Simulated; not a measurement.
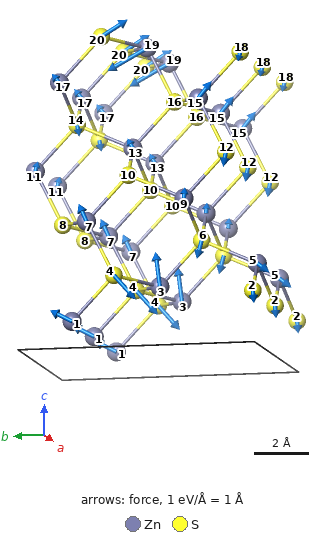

Starting geometry of a slab of composition ZnS (cut from the P6_3mc phase) with the computed forces as blue arrows. Style: ball-and-stick. Shown: the 2 × 1 repeat of the cell, outlined in the plane, without the vacuum (origin shifted), from a free direction.

Case: (1 0 2) slab, atoms relaxed. The slab is the (1 0 2) face of ZnS.

Computed with an electronic-structure code, DFT PBEsol, scalar-relativistic, plane waves, PAW.

Input file:
```yaml
crystal:
  lattice:
    - [3.7815694931, 0.0, 0.0]
    - [0.0, 9.0250990212, 0.0]
    - [0.0, 0.0, 25.6980208386]
  atoms:
    - { symbol: Zn, position: [0.5, 0.6729895816, 0.2918512693] }
    - { symbol: S, position: [0.5, 0.90813794, 0.3282267542] }
    - { symbol: Zn, position: [0.0, 0.348555503, 0.3503008041] }
    - { symbol: S, position: [0.5, 0.4959209008, 0.3574515216] }
    - { symbol: Zn, position: [0.0, 0.9363384638, 0.3795255716] }
    - { symbol: S, position: [0.0, 0.1714868223, 0.4159010565] }
    - { symbol: Zn, position: [0.5, 0.6119043853, 0.4379751064] }
    - { symbol: S, position: [0.0, 0.759269783, 0.4451258239] }
    - { symbol: Zn, position: [0.5, 0.199687346, 0.4671998738] }
    - { symbol: S, position: [0.5, 0.4348357045, 0.5035753587] }
    - { symbol: Zn, position: [0.0, 0.8752532675, 0.5256494087] }
    - { symbol: S, position: [0.5, 0.0226186652, 0.5328001262] }
    - { symbol: Zn, position: [0.0, 0.4630362283, 0.5548741761] }
    - { symbol: S, position: [0.0, 0.6981845867, 0.591249661] }
    - { symbol: Zn, position: [0.5, 0.1386021498, 0.6133237109] }
    - { symbol: S, position: [0.0, 0.2859675475, 0.6204744284] }
    - { symbol: Zn, position: [0.5, 0.7263851105, 0.6425484784] }
    - { symbol: S, position: [0.5, 0.961533469, 0.6789239633] }
    - { symbol: Zn, position: [0.0, 0.401951032, 0.7009980132] }
    - { symbol: S, position: [0.5, 0.5493164297, 0.7081487307] }
basis:
  ecutwfc: 420
kpoints:
  mp_grid: { grid: [7, 3, 1] }
hamiltonian:
  xc: pbesol
scf:
  occupations: { method: gaussian, width: 0.05 }
output:
  forces: true
  eigenvalues: true
  write_density: true
  write_potential: true
  elf: true
  volumetric_format: npy
relax:
  adjacent_minimum: "off"
  f_tol: 0.02
  max_steps: 60
efield:
  axis: 3
  dipole_correction: true
  ramp_width: 0.04
```

Command:
```bash
dft run input.yaml --threads 2 --pin off --max-ram 5120MiB --backend cpu --events-out ev --progress --plain --runs-dir out
```

Is this structure relaxed? If not, where do the atoms go?

It isn't relaxed: the largest force vector, on Zn19, is 1.73 eV/Å. The final displacements follow the starting forces only in part (cosine between the two patterns 0.69). After 6 accepted moves (7 points after the start) the energy has fallen by 1.295 eV per cell of the calculation. The largest force component goes from 1.5 to 0.018 eV/Å. 1 step only repeated the SCF at the same geometry. The largest move relative to the layer's centre is that of Zn19, 0.62 Å at 33° to the normal (−c side). By element the largest moves are Zn 0.62 Å, S 0.39 Å. The cell stays as it was. Among the contacts that change: S4–Zn7 2.319 → 2.517 Å, Zn1–S2 2.319 → 2.173 Å, Zn15–S18 2.323 → 2.205 Å, S8–Zn11 2.319 → 2.434 Å. Among the angles between lasting bonds that change: S2–Zn1–S4 109.7° → 141.2°, Zn13–S16–Zn19 109.7° → 90.3°, Zn3–S4–Zn7 109.2° → 90.7°. Cost: 4.5 min on 2 threads of Intel(R) Xeon(R) 6975P-C (Granite Rapids) (shared host), peak memory 1.7 GiB.
